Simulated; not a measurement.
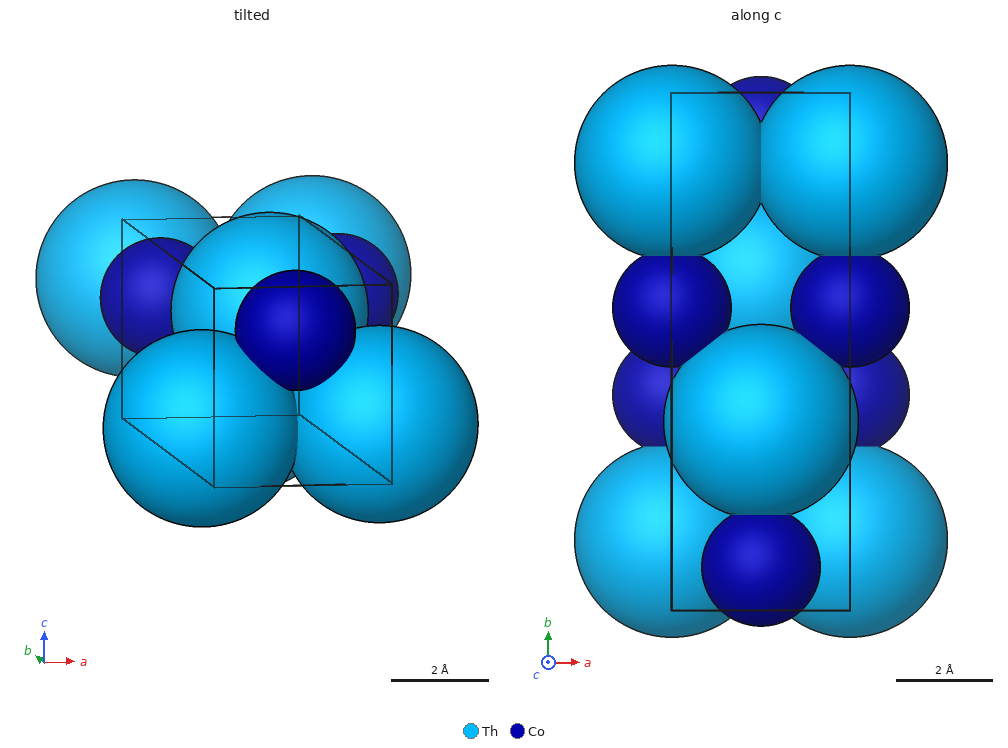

Space-filling model, viewed slightly off an axis and along the c axis. Thin lines show the conventional unit cell, with boundary atoms drawn in all their periodic places. Cell: a = 3.740 Å, b = 10.880 Å, c = 4.160 Å, α = 90.00°, β = 90.00°, γ = 90.00°.

Characterise what is shown.

Formula: ThCo. It is base-centred orthorhombic, space group Cmcm (No. 63). It has 8 atoms to the cell (4 Th, 4 Co). Th bonds to seven Co at about 2.9 to 3.0 Å. Each Co atom is coordinated by seven Th and two Co (about 2.9 to 3.0 Å to Th, 2.8 Å to Co).

The cell started as a structure as deposited in the Crystallography Open Database. Earlier steps of the study may have refined or changed the cell and positions. It was run through an electronic-structure code as a DFT input.

Time and hardware: the run behind this (4 atoms in its input) needed 32 s of wall time on 2 threads of Arm Neoverse V1, with a peak memory of 0.64 GiB. The host was shared with other jobs. The program was a development build.
